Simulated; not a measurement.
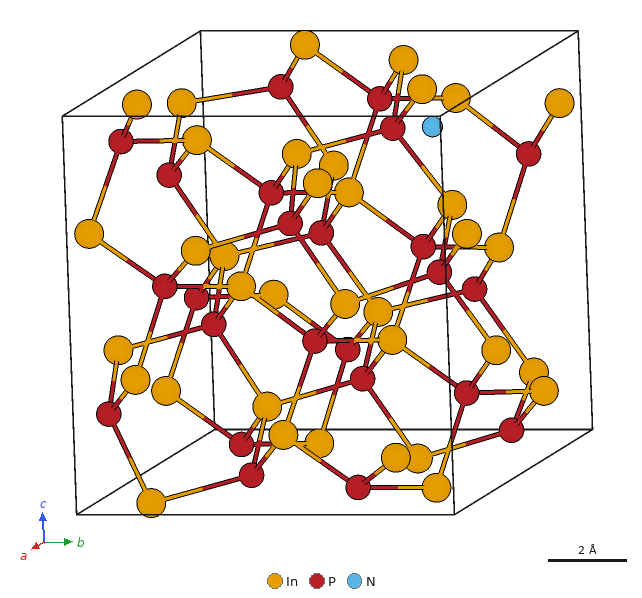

We look at a ball-and-stick model of the crystal slightly off an axis. Atoms at the boundary of the simulation cell (the box) are drawn once for each face, edge or corner they touch.

In words:

The material is In24P24N. Space group: R3 (No. 146). Lattice: rhombohedral (trigonal R). It has 49 atoms to the cell (24 In, 24 P, 1 N). P is surrounded by four In in a distorted tetrahedral arrangement at about 2.5 to 2.7 Å. Each N atom is coordinated by three In in a trigonal pyramidal arrangement at about 2.2 Å. Numbers of contacts at bonding distance: In 4 to 5 (mean 4.1). The bonds build a three-dimensional framework.

It goes back to a structure listed in the Materials Project, repeated into a supercell with a point defect put in. The atoms were relaxed in a fixed cell with DFT PBE, scalar-relativistic, plane waves, PAW.

Timing: the PBE relaxation behind this (49 atoms in its input) took 2.8 min of wall time on 4 threads of AMD EPYC 9R45 (Zen 5), with a peak memory of 6.5 GiB. The host was shared, so the time is rough. The program was a development build.
